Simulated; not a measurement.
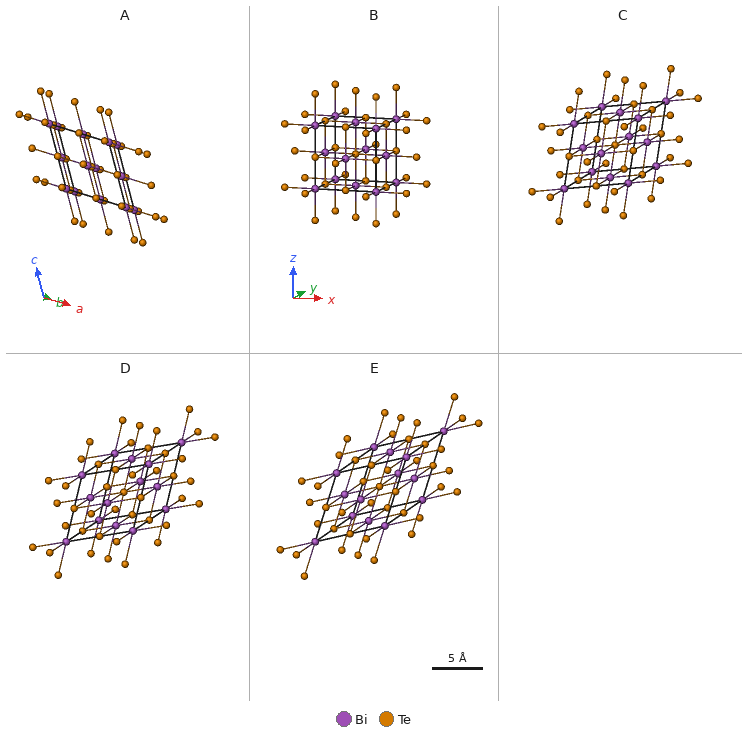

A scan of solid BiTe (Fm-3m) along one coordinate. x, y and z are the Cartesian axes of the input. A ball-and-stick model of the conventional cell (4 times the calculation's cell), seen slightly off an axis. Lengths and directions refer to the drawn axes.

The calculation used DFT PBE, scalar-relativistic, plane waves, PAW. Set-up: plane-wave cutoff 420 eV; k-point mesh 14 × 14 × 14; occupations gaussian; smearing width 0.15 eV; no spin polarisation. Energies (free energies at the smearing named) are counted from the cell as listed in its source, which wasn't relaxed.

Which coordinate changes from frame to frame?

Answer. The ratio of the cell's length along [111] to its lengths across, counted as 1 for the reference, is changed at fixed volume (a trigonal path), with the atoms kept at their fractional coordinates. In the frames the relative ratio is 0.50 (A), 1.00 (B), 1.41 (C), 1.70 (D), 2.00 (E). Their energies are 187 meV/atom, 0 meV/atom, 59 meV/atom, 266 meV/atom, 384 meV/atom.

Timing: 11 of the runs behind this (PBE single point; inputs of 2 atoms) needed 2.2 to 8.6 s of wall time each (median 5.3 s), on one thread of AMD EPYC 9R45 (Zen 5). The hosts were shared, and the program was a development build.
